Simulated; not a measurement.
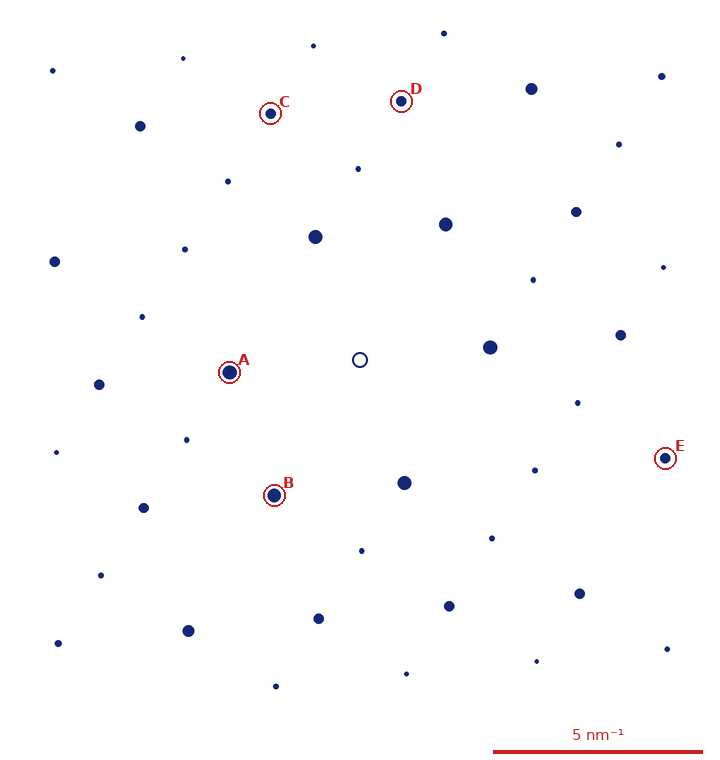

Simulated selected-area electron diffraction pattern (300 kV, kinematic approximation, thin crystal, B = 0.3 Å² for all atoms). The zone axis points towards the electron source and the pattern is seen from the source side.

The sample is RbAlF4, space group P4/mbm (No. 127), a = 5.208 Å, c = 6.377 Å. Structure: coordinates from a relaxation with DFT, PAW plane waves, pbe.

Spot A is indexed -1 -1 1 and spot B 0 -2 0.

> Give hkl for C, D, E.

C = 2A − 2B = -2 2 2 (d = 1.595 Å). D = A − 2B = -1 3 1 (d = 1.595 Å). E = −3A + B = 3 1 -3 (d = 1.302 Å).

> Give [uvw].

The cross product of A and B is parallel to [101]; every spot obeys hu + kv + lw = 0.

> What are the spacings of A and B and the angle between them?

d(A) = 3.189 Å, d(B) = 2.604 Å, and the angle is 52.2°.

Run time: the run behind this (12 atoms in its input) took 48 s of wall time on 2 threads of Arm Neoverse V2. The host was shared, so the time is rough. The program was a development build.
